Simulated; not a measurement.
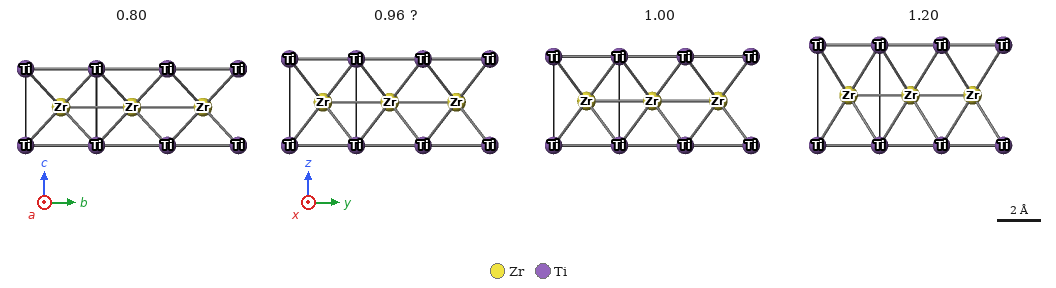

Energy scan for a crystal of ZrTi (P4/mmm), in which the ratio of the cell's length along z to its lengths across, counted as 1 for the reference, is changed at fixed volume (a c/a path), with the atoms kept at their fractional coordinates. x, y and z are the Cartesian axes of the input. Style: ball-and-stick. Shown: the cell of the calculation, repeated 3 × 3 × 1 with one cell outlined, along the a axis.

All numbers below come from DFT PBEsol, scalar-relativistic, plane waves, PAW. Set-up: plane-wave cutoff 420 eV; k-point mesh 18 × 18 × 12; occupations gaussian; smearing width 0.15 eV; no spin polarisation. Energies (free energies at the smearing named) are counted from the cell as listed in its source, which wasn't relaxed.

```json
{"axial ratio over its reference value": "0.80", "ΔE (meV/atom)": "23.4"}
{"axial ratio over its reference value": "0.85", "ΔE (meV/atom)": "19.4"}
{"axial ratio over its reference value": "0.92", "ΔE (meV/atom)": "9.0"}
{"axial ratio over its reference value": "0.96", "ΔE (meV/atom)": "?"}
{"axial ratio over its reference value": "1.00", "ΔE (meV/atom)": "0.0"}
{"axial ratio over its reference value": "1.05", "ΔE (meV/atom)": "1.9"}
{"axial ratio over its reference value": "1.10", "ΔE (meV/atom)": "9.8"}
{"axial ratio over its reference value": "1.20", "ΔE (meV/atom)": "38.7"}
```

Fill in the missing row.

A straight line between the two neighbours gives 4.5 meV/atom. A cubic through the four nearest rows (0.85, 0.92, 1.00, 1.05) gives, with Lagrange weights, (−0.0686)(19.4) + (0.5440)(9.0) + (0.6600)(0.0) + (−0.1354)(1.9) = 3.3 meV/atom. The calculation gives 3.0 meV/atom, so the cubic is 0.3 meV/atom too high and the straight line 1.5 meV/atom too high, as the curve bends upwards here.

The whole profile:

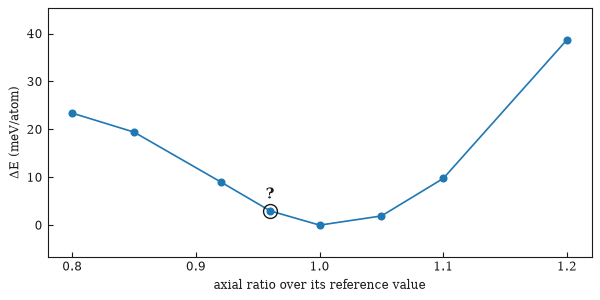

Timing: 8 of the runs behind this (PBEsol single point; inputs of 2 atoms) took 12 to 17 s of wall time each (median 13 s), on one thread (processor not recorded). The program was a development build.
